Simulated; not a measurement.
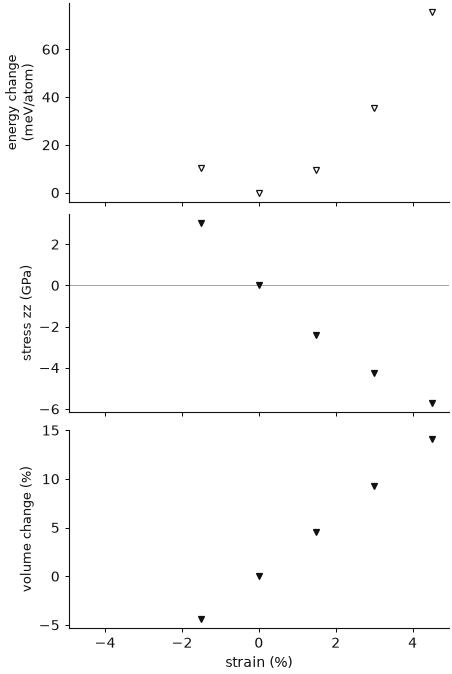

Plotted: energy change, stress zz and volume change against strain for InP, space group P6_3mc (No. 186).

Cell as given: a = 4.207 Å, b = 4.207 Å, c = 6.902 Å, α = 90.00°, β = 90.00°, γ = 120.00°; 4 atoms.

How it was computed, with an electronic-structure code: energy, stress and cell of a relaxed crystal along a series of strains, atoms and what the cell freedom names relaxed within the symmetry; stress is positive in compression; plane waves with PAW datasets, Γ-centred k mesh; energies extrapolated to zero smearing. Level: PBE, no spin polarisation.

wave cutoff 420 eV; k mesh 12×12×6; occupations Gaussian; smearing width 0.02 eV; strain kind isotropic; cell freedom cell held, all vectors scaled.

The points at strain −4.5 % and −3.0 % are left out of the plot. What values does the calculation give there?

| strain (%) | energy change (meV/atom) | stress zz (GPa) | volume change (%) |
| --- | --- | --- | --- |
| −4.5 | 105 | 11.50 | −12.90 |
| −3.0 | 44 | 6.83 | −8.73 |

Caveats: a crossing between the sampled k points may be missed; the gap is small or closes, and spin-orbit coupling could change it; narrow smearing for a metal.

Wall times with 4 atoms in the input: PBE single point, 14 s; PBE relaxation (6 runs), 26 to 37 s each. They ran on one thread of Intel Xeon Platinum 8488C (Sapphire Rapids). The times give a sense of scale, and aren't a controlled comparison. The hosts were shared, so the times are rough. The program was a development build.
